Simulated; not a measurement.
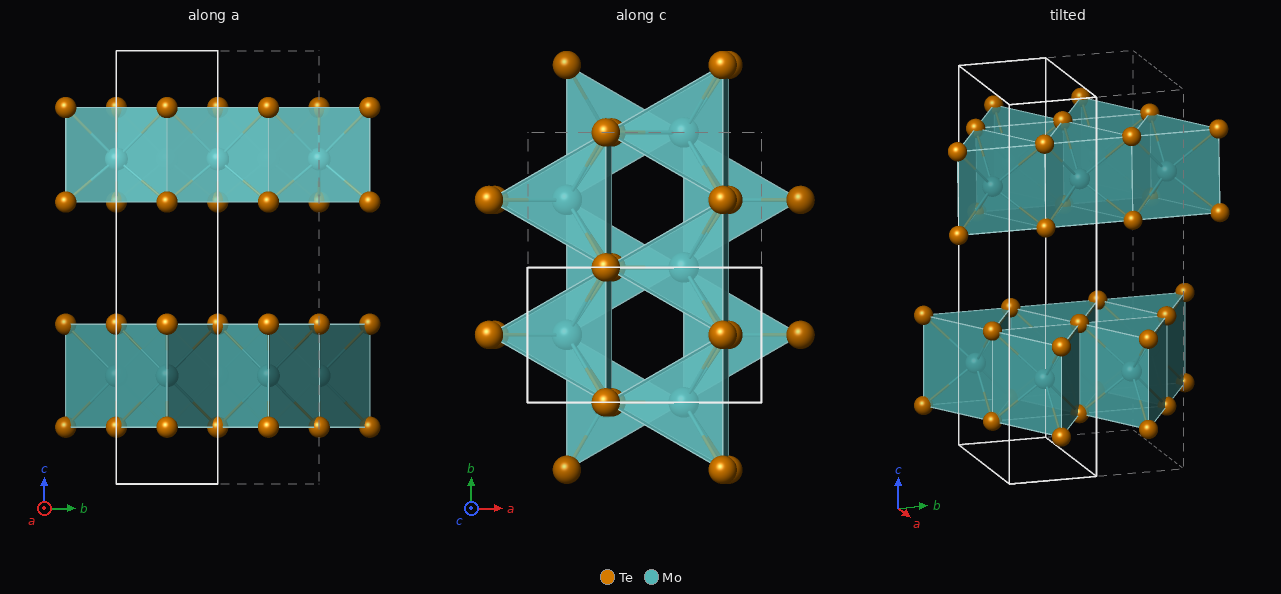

We look at a polyhedral model of the crystal along the a axis, along the c axis and slightly off an axis. The picture spans 1×2×1 cells, one conventional unit cell being drawn with solid lines. Some neighbours outside the box are added.

The solid is Te₂Mo. The atoms follow space group Cm (No. 8); the Bravais lattice is base-centred monoclinic. The cell holds 12 atoms (8 Te, 4 Mo), Z = 4. The polyhedra are MoTe6 trigonal prisms; they share edges. Te is coordinated by three Mo in a trigonal pyramidal arrangement. The Mo atoms are each bonded to six Te in a distorted trigonal prismatic arrangement. The bonds build Te2Mo layers parallel to (001).

Origin of the cell: a structure as deposited in the Crystallography Open Database. The cell was then strained or its atoms displaced on purpose. It was run through an electronic-structure code as a DFT input.

At this level of theory the cell isn't at rest (compressed, at 6 GPa and force components up to 5.2 eV/Å), so its distances can differ from those at equilibrium, the more so the softer the solid.

The PBE single point behind this (6 atoms in its input) took 16 s of wall time on 2 threads of Intel Xeon 6975P-C (Granite Rapids), with a peak memory of 0.82 GiB. The host was shared, so the time is rough. The program was a development build.
